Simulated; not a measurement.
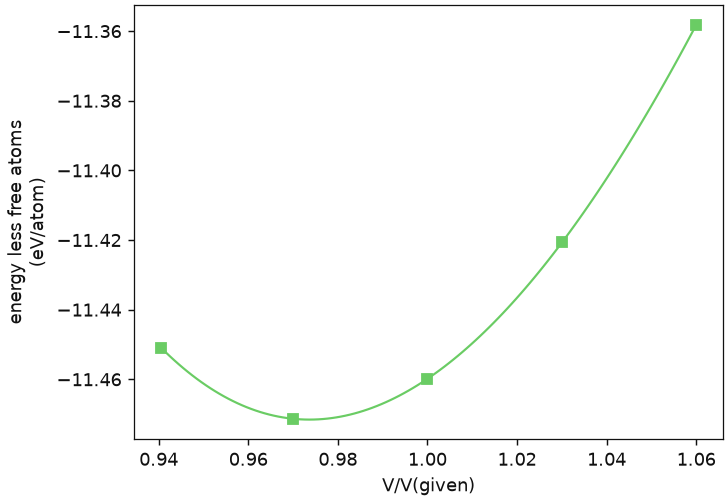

The plot gives the computed energy less free atoms against V/V(given).

Calculation: periodic Kohn-Sham DFT of a crystal at fixed atoms, scaled to the stated factor times the given cell; pressure positive in compression, energy less spherical unpolarised free atoms. Level: PBE.

> For which of these solids was it computed?
A. Re, Fm-3m (No. 225), 15.4 Å³/atom
B. ScAs, Fm-3m (No. 225), 20.6 Å³/atom
C. W, Im-3m (No. 229), 16.3 Å³/atom

A, Re: energy less free atoms from −11.4713 eV/atom to −11.3582 eV/atom, V0 15 Å³/atom, B0 358 GPa. The others give: W, energy less free atoms from −11.4297 eV/atom to −11.3651 eV/atom, V0 16.15 Å³/atom, B0 300 GPa; ScAs, energy less free atoms from −5.9964 eV/atom to −5.9764 eV/atom, V0 20.61 Å³/atom, B0 85.1 GPa.

For Re, limits of the calculation: no spin-orbit coupling on heavy atoms.

For W, limits of the calculation: no spin-orbit coupling on heavy atoms.

Cost: 15 timed runs behind this took 3.4 to 12 s of wall time each (median 7.5 s), on one thread (processor not recorded). The program was a development build.
